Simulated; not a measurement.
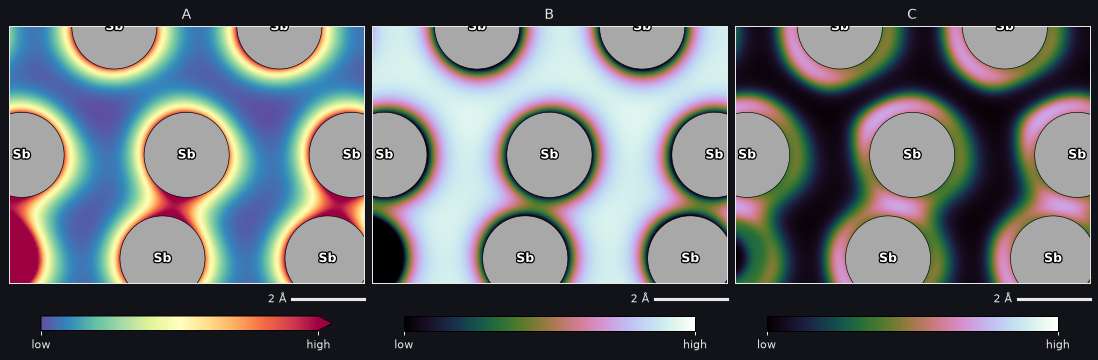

Sb: 3 fields on the (010) plane of the conventional cell, with unlabelled colour scales. Grey discs cover the atomic cores.

Space group P2₁/m; a cell that goes back to a database of computed crystals (as listed there, or changed since), not necessarily the ambient phase; not relaxed (largest force 0.6 eV/Å); computed pressure about −2 GPa in this cell.

These are results of Kohn-Sham DFT of a periodic cell, r2SCAN, built-in PAW, not measurements.

Q: Which field does each panel show? The fields are: electron localisation function, electrostatic potential energy of an electron and valence pseudo-density.

A: Panel A: valence pseudo-density. Panel B: electrostatic potential energy of an electron (low next to the atoms, rising into the space between them). Panel C: electron localisation function. From the grid: Sb–Sb (2.96 Å): ρ is about 0.34 e/Å³ halfway; the ELF peaks at about 0.70 between the atoms.

Time and hardware: a run of the r2SCAN single point behind this (4 atoms in its input) took 28 s on 2 threads of Arm Neoverse V1, with a peak memory of 0.77 GiB. The host was shared, so the time is rough. The program was a development build.
